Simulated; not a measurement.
```
W Se
1.0
     3.31418    0.00000    0.00000
    -1.65709    2.87017    0.00000
     0.00000    0.00000   23.36687
W Se
2 4
Direct
  0.66667 0.33333 0.14709
  0.33333 0.66667 0.85291
  0.33333 0.66667 0.21817
  0.66667 0.33333 0.92405
  0.33333 0.66667 0.07595
  0.66667 0.33333 0.78183
```

Space group P-3m1; a structure from a database of computed crystals, not necessarily the ambient phase; changed on purpose from its base cell (volume × 0.97, shape and atoms relaxed).

Level of theory: DFT r2SCAN, scalar-relativistic, plane waves, PAW.

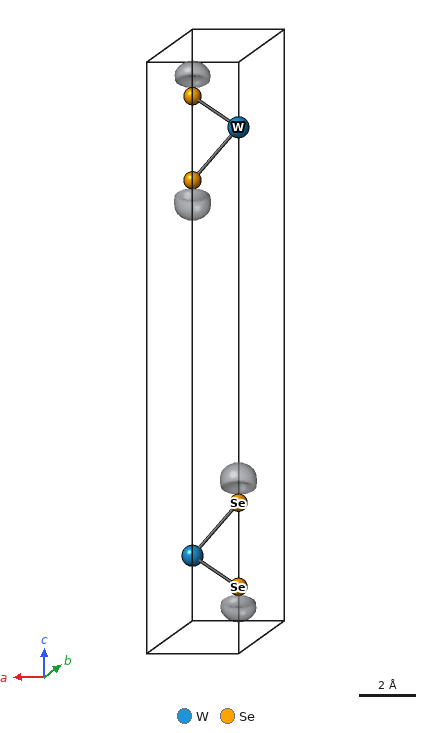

WSe$_{2}$. Isosurface of the electron localisation function at 0.85 (grey), seen at an oblique angle. Core shells and regions of very low density are left out. Sticks mark near contacts.

Core electrons are frozen (PAW), and the valence fields are smoothed inside the atomic spheres.

Question: Identify the bonds, lone pairs and shells in this picture.

Answer: The ELF exceeds this value in four lobes on Se, pointing away from the bonds (lone pairs), counted in one cell of 6 atoms. Regions shared between cells count once.

Values along some short contacts:
W–Se (2.53 Å): the ELF is about 0.55 at the midpoint.

Run time: a run of the r2SCAN fixed-volume relaxation behind this (6 atoms in its input) took 2.9 min of wall time on 2 threads of Arm Neoverse V1, with a peak memory of 1.2 GiB. Launch command: `dft run input.yaml --threads 2 --pin off --max-ram 5120MiB --backend cpu --events-out ev --progress --plain --runs-dir out`. The host was shared, and the program was a development build.
